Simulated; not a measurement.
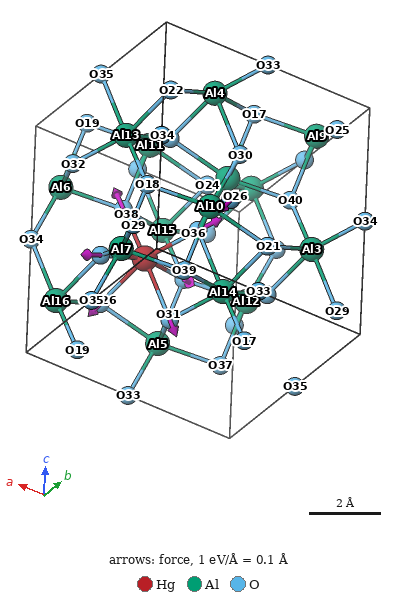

Starting geometry of a defect cell of composition Al₁₅HgO₂₄ with the computed forces as purple arrows. Style: ball-and-stick. Shown: the cell of the calculation (origin shifted), from a free direction.

Method: DFT PBE, scalar-relativistic, plane waves, PAW. (plane-wave cutoff 420 eV; k-point mesh 2 × 2 × 2; occupations gaussian; smearing width 0.02 eV; mesh shifted by (0.5, 0.5, 0.5); collinear spin; atoms relaxed in a fixed cell; force threshold 0.03 eV/Å; at most 40 steps)

Is this structure relaxed? If not, where do the atoms go?

It isn't relaxed: the largest force vector, on O atoms, is 8.64 eV/Å. The atoms end up moving mostly along the starting forces (cosine between the two patterns 0.85). After 4 geometry steps the energy has fallen by 4.726 eV per cell of the calculation. The largest force component goes from 7.8 to 0.023 eV/Å. The largest moves, 0.31 Å, are those of O atoms. Largest moves by element: O 0.31 Å, Hg 0.24 Å, Al 0.07 Å. The cell stays as it was. Among the contacts that change: Hg–O 1.991 → 2.311 Å, Hg–O 1.874 → 2.081 Å, Al–O 1.991 → 1.867 Å, Al–O 1.991 → 1.917 Å. Bond angles that change, for instance: O–Hg–O 164.2° → 150.9°, Al–O–Al 132.2° → 144.8°, Hg–O–Al 132.2° → 119.8°.

Limits of the set-up: the periodic images lie only 7.1 Å apart, so the values are limited by the cell's size.

Time and hardware: the PBE relaxation behind this (40 atoms in its input) took 37 s of wall time on 8 threads of Arm Neoverse V1, with a peak memory of 1.3 GiB. Launch command: `dft run input.yaml --threads 8 --pin off --max-ram 16384MiB --backend cpu --events-out ev --progress --plain --runs-dir out`. The host was shared, so the time is rough. The program was a development build.
